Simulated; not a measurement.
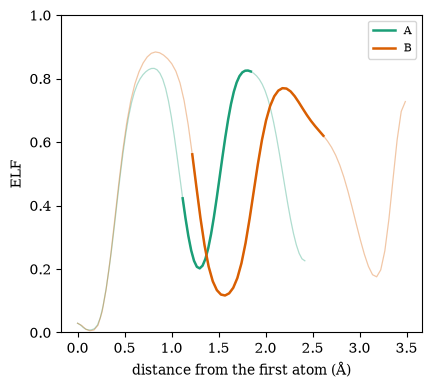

The picture shows: LaIO. Electron localisation function along straight lines between neighbouring atoms. Thin, pale parts lie inside the atomic spheres.

Space group P4/nmm; not relaxed (largest force 0.7 eV/Å).

The calculation used DFT, PAW plane waves, PBE.

In a PAW calculation such maps are meaningful between the atoms, not at the nuclei.

```yaml
crystal:
  lattice:
    - [4.15686, 0.00000, 0.00000]
    - [0.00000, 4.15686, 0.00000]
    - [0.00000, 0.00000, 9.15431]
  atoms:
    - { symbol: La, position: [0.00000, 0.50000, 0.13500] }
    - { symbol: La, position: [0.50000, 0.00000, 0.86500] }
    - { symbol: O, position: [0.00000, 0.00000, 0.00000] }
    - { symbol: O, position: [0.50000, 0.50000, 0.00000] }
    - { symbol: I, position: [0.00000, 0.50000, 0.66000] }
    - { symbol: I, position: [0.50000, 0.00000, 0.34000] }
```

### Which curve belongs to which contact (La–I and La–O)? The first atom named is at distance zero.

Curve A: La–O (2.42 Å): the ELF is about 0.25 at the midpoint: an ionic contact with no shared pair. Curve B: La–I (3.49 Å): the ELF peaks at about 0.75 in the valence shell of I, 1.3 Å from its nucleus, and drops to about 0.10 between the two atoms; a closed-shell, largely ionic contact.

Run time: the run behind this (6 atoms in its input) needed 39 s of wall time on one thread (processor not recorded). The program was a development build.
